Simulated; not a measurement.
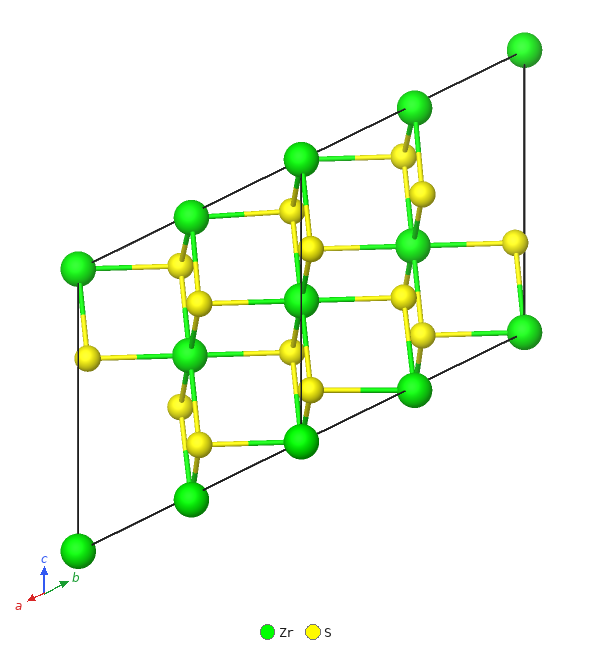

Ball-and-stick drawing of the structure, looking along [110]. The parallelepiped is the conventional unit cell.

Size of the cell: a = 11.70 Å, b = 7.26 Å, c = 8.59 Å, α = 90.00°, β = 132.94°, γ = 90.00°.

The composition is ZrS₂.

What are the crystal system and the lattice centring?

Base-centred monoclinic.

What is the coordination of Zr?

Six S in an octahedral arrangement at about 2.5 to 2.6 Å. Some metal-metal contacts may not be counted.

What is the coordination of S?

Three Zr in a trigonal pyramidal arrangement at about 2.5 to 2.6 Å.

How far does the bonding extend?

The contacts within bonding distance build ZrS2 layers parallel to (20-1).

Provenance: a structure as deposited in the Crystallography Open Database. The cell was then strained or its atoms displaced on purpose. A calculation with the program used it as input.

At this level of theory the cell isn't at rest (forces up to 0.9 eV/Å), so its distances can differ from those at equilibrium, the more so the softer the solid.

Cost: the PBEsol single point behind this (12 atoms in its input) needed 31 s of wall time on 2 threads of Intel Xeon Platinum 8488C (Sapphire Rapids), with a peak memory of 1.1 GiB. The host was shared, so the time is rough. The program was a development build.
